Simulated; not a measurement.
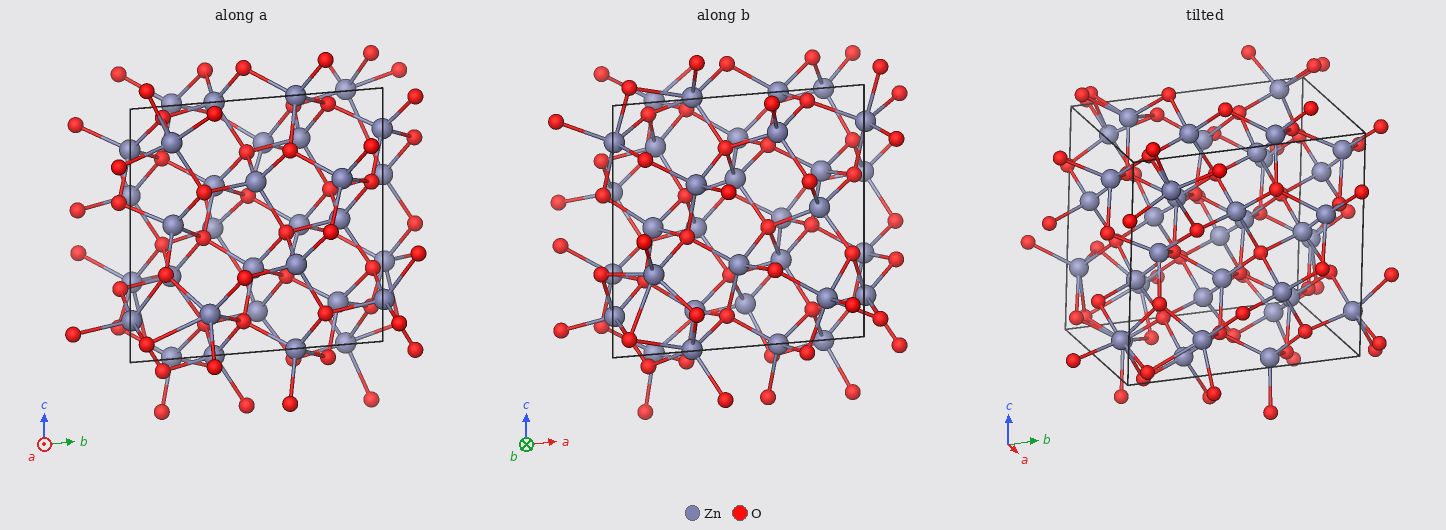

Shown here is a ball-and-stick view of the crystal, taken along the a axis, along the b axis and slightly off an axis. Thin lines show the simulation cell, with boundary atoms drawn in all their periodic places. Some neighbours outside the box are added.

Size of the cell: a = 8.428 Å, b = 8.428 Å, c = 8.428 Å, α = 84.74°, β = 84.74°, γ = 84.74°.

The composition is Zn$_{24}$O$_{25}$.

Question: Identify the Bravais lattice.

Answer: Rhombohedral (trigonal R) lattice; the crystal system is trigonal.

Question: Describe the connectivity.

Answer: The bonds build a three-dimensional framework.

Starting structure: a structure listed in the Materials Project, repeated into a supercell with a point defect put in. The atoms were relaxed in a fixed cell with the program, DFT PBE, scalar-relativistic, plane waves, PAW.

Run time: the PBE relaxation behind this (49 atoms in its input) needed 1.9 min on 4 threads of Arm Neoverse V1, with a peak memory of 1.8 GiB. The host was shared with other jobs. The program was a development build.
